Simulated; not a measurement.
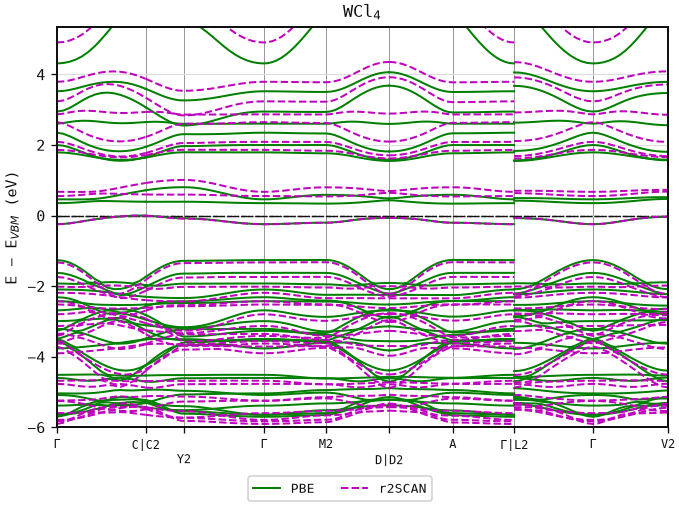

Band structures of WCl₄, space group C2/m, 10 atoms in the cell, by two methods on the same cell. Each is counted from its own valence-band top.

**How do the methods compare?**

PBE gives a gap of 0.34 eV along the path and r2SCAN gives a gap of 0.54 eV along the path. Over the top 3 filled bands the two differ by 0.06 eV on average.

Settings. PBE: DFT PBE, scalar-relativistic, plane waves, PAW, no spin polarisation, 8×8×6 k mesh, 420 eV cutoff, Gaussian smearing of 0.02 eV. r2SCAN: DFT r2SCAN, scalar-relativistic, plane waves, PAW, no spin polarisation, 8×8×6 k mesh, 500 eV cutoff.

Spin-orbit coupling is left out, which matters for W.

Time and hardware: of two timed runs behind this (inputs of 10 atoms), the shorter took 5.8 min of wall time and the longer 10 min, on one thread of Intel Xeon 6975P-C (Granite Rapids). The hosts were shared, and the program was a development build.
